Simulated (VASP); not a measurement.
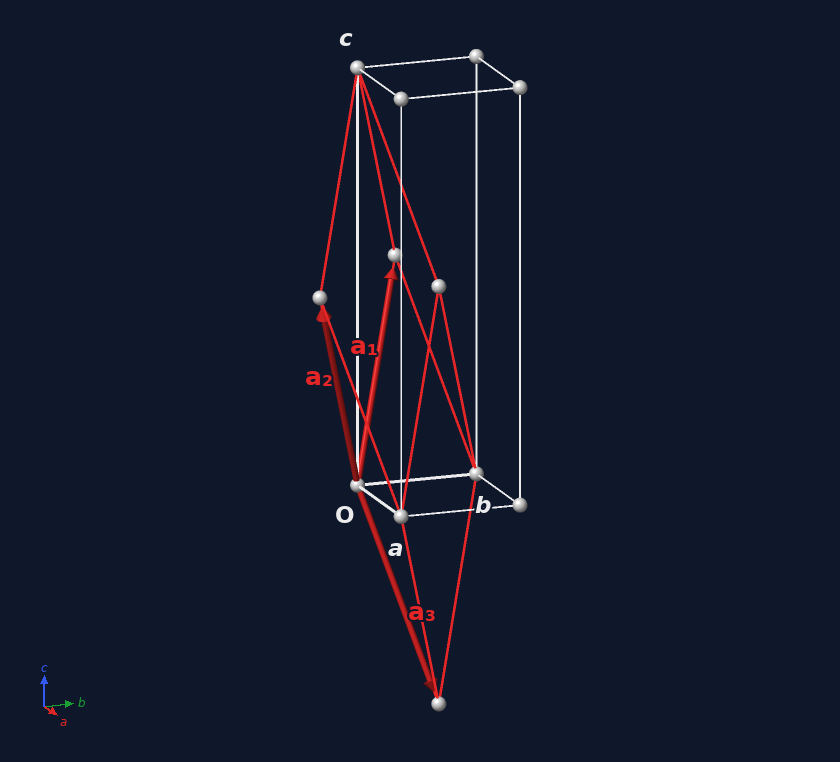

For TaP, coordinates from a relaxation with VASP, VASP Kohn-Sham DFT of a periodic cell, BEEF-vdW, VASP PAW PBE potentials, recommended: the conventional cell (thin) and a primitive cell (coloured, vectors a₁, a₂, a₃), with the lattice points alone. The drawing is computed from the coordinates (standard cell, symmetry found to 0.002 Å).

a = 3.336 Å, b = 3.336 Å, c = 11.404 Å, α = 90.00°, β = 90.00°, γ = 90.00°.

What is the centring, and how are the primitive vectors built?

I, body-centred tetragonal, with lattice points at (0, 0, 0), (1/2, 1/2, 1/2). a₁ = −1/2 a + 1/2 b + 1/2 c; a₂ = 1/2 a − 1/2 b + 1/2 c; a₃ = 1/2 a + 1/2 b − 1/2 c.

Give the primitive cell's size and content.

Edges 6.170, 6.170, 6.170 Å; angles 148.63°, 148.63°, 44.95°; volume 63.45 Å³, 1/2 of the conventional cell; 4 of its 8 atoms.

The BEEF-vdW cell relaxation behind this (4 atoms in its input) took 43 min (wall time) on one MPI rank of AMD EPYC 7R13 (Zen 3). The command was `mpirun -np 1 vasp_std > vasp.out`. The host was shared with other jobs.
